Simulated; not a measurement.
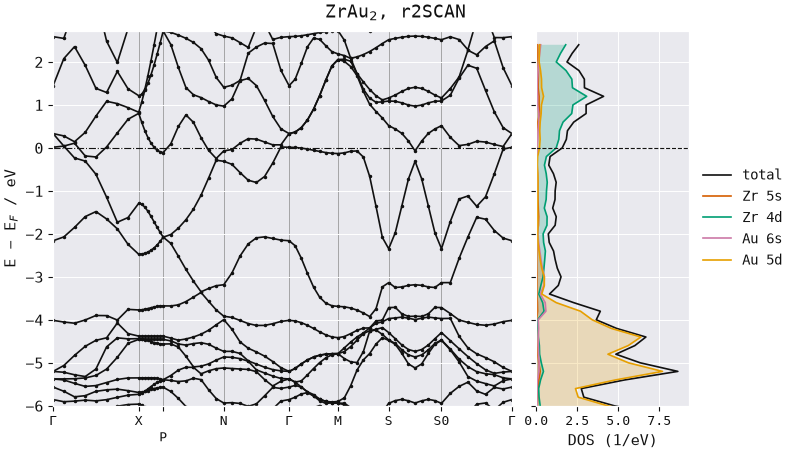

Band structure and density of states. Energies are counted from the Fermi level. The path runs straight from each named point to the next. The partial curves are projected on Löwdin-orthogonalised atomic shells.

The material is ZrAu2, space group I4/mmm (No. 139), 3 atoms in the cell.

Method: DFT, r2SCAN, PAW with the program's default frozen-core files, scalar-relativistic, no spin polarisation, 13×13×13 k mesh, 500 eV cutoff, Fermi-Dirac smearing of 0.08 eV.

Q: Is there a gap at the Fermi level?

A: A metal: bands cross the Fermi level along this path.

Q: What is the density of states at the Fermi level?

A: The density of states at the Fermi level isn't well fixed here: it changes fast, and within 0.3 eV it runs from 0.8 to 1.9 per eV and cell.

Spin-orbit coupling is left out, which matters for Au.

The run behind this (3 atoms in its input) took 63 s (wall time) on one thread (processor not recorded). The program was a development build.
